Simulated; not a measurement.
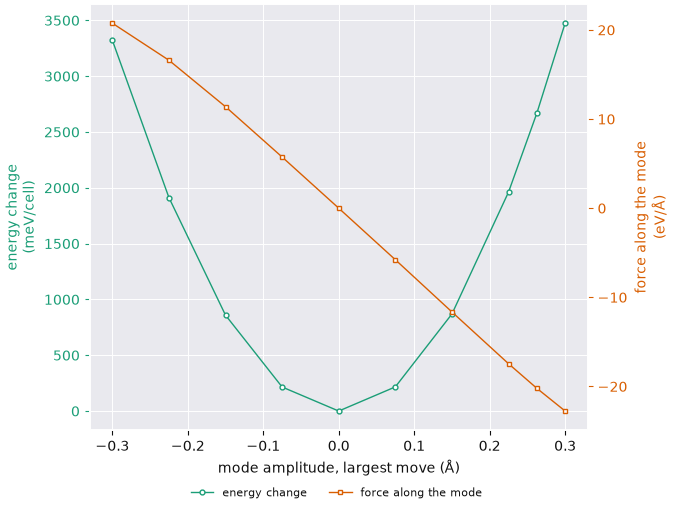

Computed with an electronic-structure code: a normal mode of the cell frozen into a crystal at growing amplitude, by plane-wave density functional theory with PAW datasets, free energies less that of the undisturbed cell; scalar-relativistic. Level: PBE, no spin polarisation.

- wave cutoff: 420 eV
- k mesh: 12×12×4
- occupations: Gaussian
- smearing width: 0.05 eV
- k shift: (0, 0, 0) (mesh steps)
- start: relaxed

Structure:
```xyz
8
Lattice="2.5546 0.0000 0.0000 -1.2773 2.2123 0.0000 0.0000 0.0000 8.4490" Properties=species:S:1:pos:R:3 pbc="T T T"
B     1.2773    0.7374    4.2237
B     1.2773    0.7374    8.4482
B     0.0000    1.4749    2.1114
B     0.0000    1.4749    6.3360
N     1.2773    0.7374    2.6411
N     1.2773    0.7374    6.8657
N     0.0000    1.4749    0.5289
N     0.0000    1.4749    4.7534
```

Displacement pattern for amplitude 1 (x, y, z for each atom, in the order of the cell):
| atom | x | y | z |
| --- | --- | --- | --- |
| B1 | −0.66 | −0.66 | 0.00 |
| B2 | −0.66 | −0.66 | 0.00 |
| B3 | 0.66 | 0.66 | 0.00 |
| B4 | 0.66 | 0.66 | 0.00 |
| N5 | 0.71 | 0.71 | 0.00 |
| N6 | 0.71 | 0.71 | 0.00 |
| N7 | −0.71 | −0.71 | 0.00 |
| N8 | −0.71 | −0.71 | 0.00 |

**Figure.** Energy change and force along the mode against mode amplitude for BN, space group P6_3mc (No. 186).

The energy rises on both sides of the starting structure, which is therefore the lowest of these points. The energy change is 3322.4 meV/cell at mode amplitude −0.3000 Å and 3475.0 meV/cell at 0.3000 Å; the lowest computed point is at mode amplitude 0.0000 Å (0.0 meV/cell). The force along the mode falls from 20.8 eV/Å at mode amplitude −0.3000 Å to −22.8 eV/Å at 0.3000 Å, and changes sign near 0.000 Å. The harmonic force constant k (E = k x²/2 near the start) is 76.7 eV/Å². The phonon wavenumber is 472 cm⁻¹.

Run times: 10 of the runs behind this (PBE single point; inputs of 8 atoms) took 1.4 to 5 s of wall time each (median 3.6 s), on 2 threads of AMD EPYC 9R45 (Zen 5). Launch command: `dft run input.yaml --threads 2 --pin off --max-ram 5120MiB --backend cpu --events-out ev --progress --plain --runs-dir out`. The hosts were shared with other jobs. The program was a development build.
